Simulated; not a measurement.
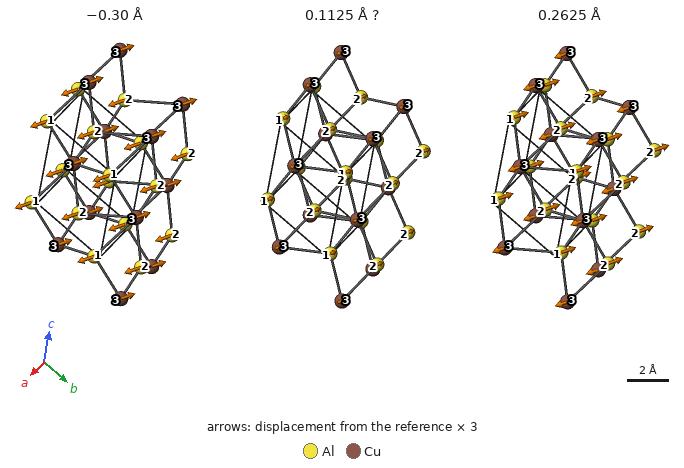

A scan of a crystal of Al2Cu (Fm-3m): a normal mode at the zone centre (one arbitrary combination within a set of 3 degenerate modes) is frozen in with the cell fixed, the amplitude being the largest displacement of an atom. The picture is a ball-and-stick view of the cell of the calculation, repeated 2 × 2 × 2 with one cell outlined, seen from a free direction. Orange arrows: displacements from the reference.

Computed with an electronic-structure code, DFT r2SCAN, scalar-relativistic, plane waves, PAW. (plane-wave cutoff 500 eV; k-point mesh 16 × 16 × 16; occupations gaussian; smearing width 0.15 eV; no spin polarisation). Energies (free energies at the smearing named) are counted from the relaxed crystal.

| largest displacement (Å) | E − E(ref) (meV/cell) |
| --- | --- |
| −0.3000 | 1418 |
| −0.1500 | 313 |
| 0.0000 | 0 |
| 0.0375 | 19 |
| 0.0750 | 75 |
| 0.1125 | ? |
| 0.1875 | 501 |
| 0.2250 | 744 |
| 0.2625 | 1047 |

Question: One row is withheld. What is its energy?

Answer: A straight line between the two neighbours gives 217 meV/cell. A cubic through the four nearest rows (0.0375, 0.0750, 0.1875, 0.2250) gives, with Lagrange weights, (−0.3000)(19) + (1.0000)(75) + (0.5000)(501) + (−0.2000)(744) = 171 meV/cell. The calculation gives 172 meV/cell, so the cubic is 1 meV/cell too low and the straight line 45 meV/cell too high, as the curve bends upwards here.

The whole profile:

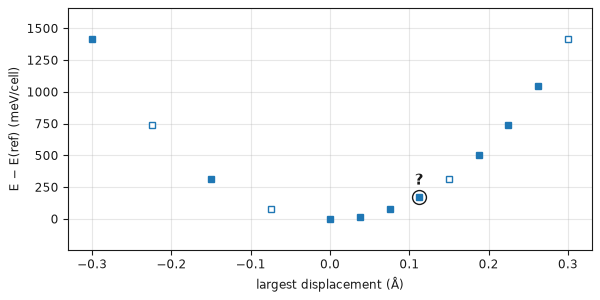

Wall times, where recorded: r2SCAN single point (9 runs, 3 atoms), 30 to 55 s each on 1 to 2 threads; r2SCAN phonon run, 2.8 min on 2 threads. They ran on Intel Xeon Platinum 8375C (Ice Lake) or Intel Xeon at 2.7 GHz. Launch command of the longest: `dft run input.yaml --threads 2 --pin off --max-ram 5120MiB --backend cpu --events-out ev --progress --plain --runs-dir out`. Each time covers all that its run computed. The hosts were shared with other jobs. The program was a development build.
